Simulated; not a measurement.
```cif
data_structure
_symmetry_space_group_name_H-M 'P 1'
_symmetry_Int_Tables_number 1
_cell_length_a 4.1101
_cell_length_b 4.6251
_cell_length_c 6.1981
_cell_angle_alpha 70.234
_cell_angle_beta 71.209
_cell_angle_gamma 89.663
_cell_volume 104.27
loop_
_atom_site_label
_atom_site_type_symbol
_atom_site_fract_x
_atom_site_fract_y
_atom_site_fract_z
_atom_site_occupancy
In1 In 0.88400 0.00500 0.23200 1
In2 In 0.11600 0.99500 0.76800 1
Se1 Se 0.66000 0.64200 0.68000 1
Se2 Se 0.34000 0.35800 0.32000 1
```

Space group P-1; changed on purpose from its base cell (equal xy, yz and zx shear strains of -1 %, PAW files); not relaxed (largest force 0.8 eV/Å).

Theory: DFT, PBEsol, PAW with the program's default frozen-core files, scalar-relativistic.

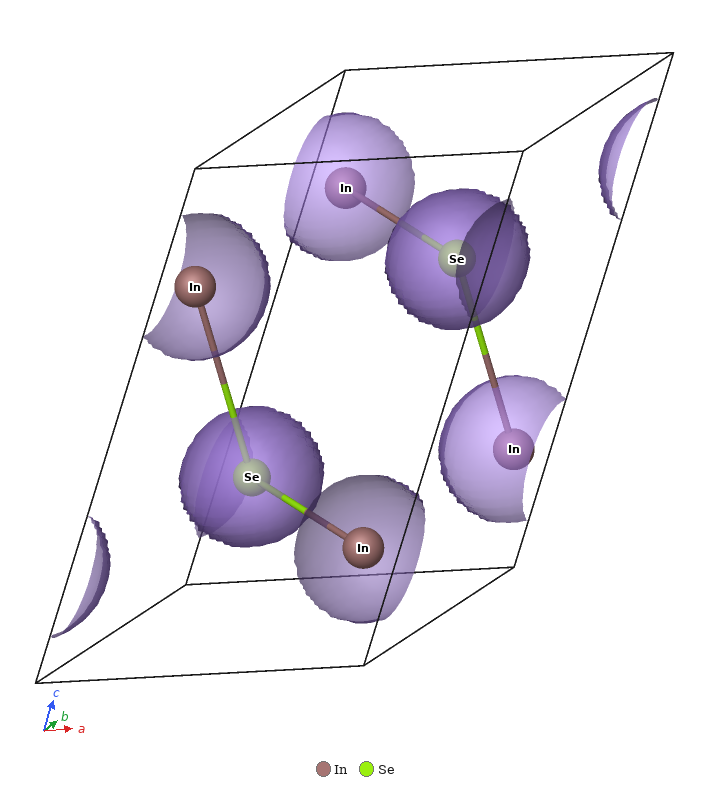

InSe. Isosurface of the valence electron density at 1 e/Å³ (purple), seen at an oblique angle. Sticks mark near contacts.

Core electrons are frozen (PAW), and the valence fields are smoothed inside the atomic spheres.

Question: What does this surface tell about the bonding?

Answer: At this value the density breaks into separate islands; it holds about 70 % of the electrons treated as valence (semicore included). It bridges none of the near contacts. It is pinched off along the sampled In–Se (2.57 Å), In–In (2.74 Å) and In–Se (2.78 Å) contacts. On the grid the lowest density along these lines, outside the cores, is 0.45 e/Å³ (In–Se, 2.57 Å), 0.36 e/Å³ (In–In, 2.74 Å) and 0.31 e/Å³ (In–Se, 2.78 Å).

Cost: the run behind this (4 atoms in its input) took 26 s on one thread of Intel Xeon Platinum 8488C (Sapphire Rapids), with a peak memory of 0.74 GiB. Launch command: `dft run input.yaml --threads 1 --pin off --max-ram 6144MiB --backend cpu --events-out ev --progress --plain --runs-dir out`. The host was shared, so the time is rough. The program was a development build.
